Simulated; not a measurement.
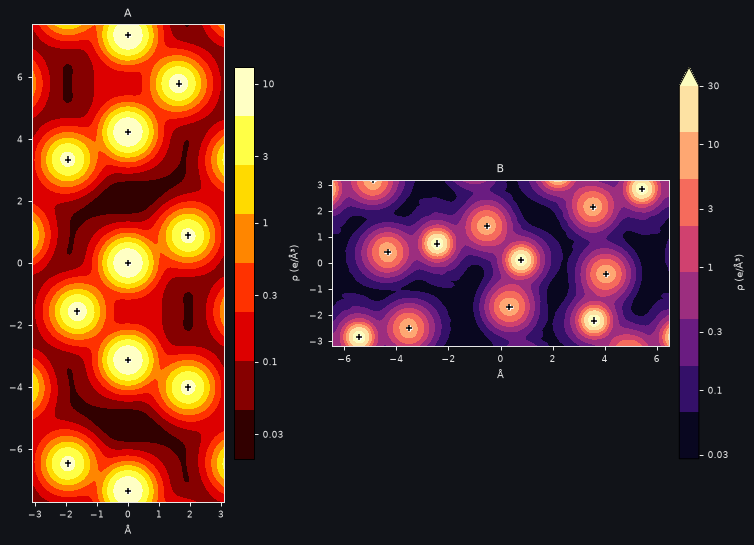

The valence charge density (pseudo) of 2 systems, each on a plane through atoms (crosses mark nuclei in the plane).

All numbers below come from an electronic-structure code, DFT, r2SCAN, plane waves, PAW.

System 1: Ga2O3, the (010) plane of the conventional cell. Space group C2/m; a cell that goes back to a database of computed crystals (as listed there, or changed since), not necessarily the ambient phase; started from the database structure prototype, which need not be the ambient phase; changed on purpose from its base cell (uniaxial z strain +1.0%).

```
Ga O
1.0
    12.25483    0.00000   -0.00528
     0.00000    3.03912    0.00000
    -1.38364    0.00000    5.69749
Ga O
8 12
Direct
  0.34161 0.00000 0.68469
  0.84161 0.50000 0.68469
  0.15839 0.50000 0.31531
  0.65839 0.00000 0.31531
  0.40861 0.50000 0.20345
  0.90861 0.00000 0.20345
  0.09139 0.00000 0.79655
  0.59139 0.50000 0.79655
  0.00438 0.50000 0.74411
  0.50438 0.00000 0.74411
  0.49562 0.00000 0.25589
  0.99562 0.50000 0.25589
  0.32659 0.50000 0.43596
  0.82659 0.00000 0.43596
  0.17341 0.00000 0.56404
  0.67341 0.50000 0.56404
  0.16368 0.00000 0.11000
  0.66368 0.50000 0.11000
  0.33632 0.50000 0.89000
  0.83632 0.00000 0.89000
```

System 2: In2O3, the (100) plane of the conventional cell. Space group R-3c; started from the corundum prototype, which need not be the ambient phase; changed on purpose from its base cell (uniaxial z strain +1.0%).

```
In O
1.0
     5.50764    0.00000    0.00000
    -2.75382    4.76976    0.00000
     0.00000    0.00000   14.70865
In O
12 18
Direct
  0.33333 0.66667 0.02314
  0.00000 0.00000 0.35648
  0.66667 0.33333 0.68981
  0.66667 0.33333 0.18981
  0.33333 0.66667 0.52314
  0.00000 0.00000 0.85648
  0.33333 0.66667 0.31019
  0.00000 0.00000 0.64352
  0.66667 0.33333 0.97686
  0.00000 0.00000 0.14352
  0.66667 0.33333 0.47686
  0.33333 0.66667 0.81019
  0.70315 0.00000 0.25000
  0.36981 0.33333 0.58333
  0.03648 0.66667 0.91667
  0.29685 0.29685 0.25000
  0.96352 0.63019 0.58333
  0.63019 0.96352 0.91667
  0.96352 0.33333 0.08333
  0.63019 0.66667 0.41667
  0.29685 0.00000 0.75000
  0.66667 0.63019 0.08333
  0.33333 0.96352 0.41667
  0.00000 0.29685 0.75000
  0.36981 0.03648 0.08333
  0.03648 0.36981 0.41667
  0.70315 0.70315 0.75000
  0.00000 0.70315 0.25000
  0.66667 0.03648 0.58333
  0.33333 0.36981 0.91667
```

Q: Match each panel to its system.

A: Panel A is system 2, In2O3: the plane holds In and O. In–O (2.14 Å): ρ at the midpoint is about 0.53 e/Å³. Panel B is system 1, Ga2O3: the plane holds Ga and O. Ga–O (1.84 Å): the density is about 0.84 e/Å³ at the midpoint.

Time and hardware: of two timed runs behind this (r2SCAN single point; inputs of 10 atoms), the shorter needed 13 s of wall time and the longer 28 s, on 2 threads of AMD EPYC 7R13 (Zen 3). Launch command: `dft run input.yaml --threads 2 --pin off --max-ram 29491MiB --backend cpu --events-out ev --progress --plain --runs-dir out`. The hosts were shared with other jobs. The program was a development build.
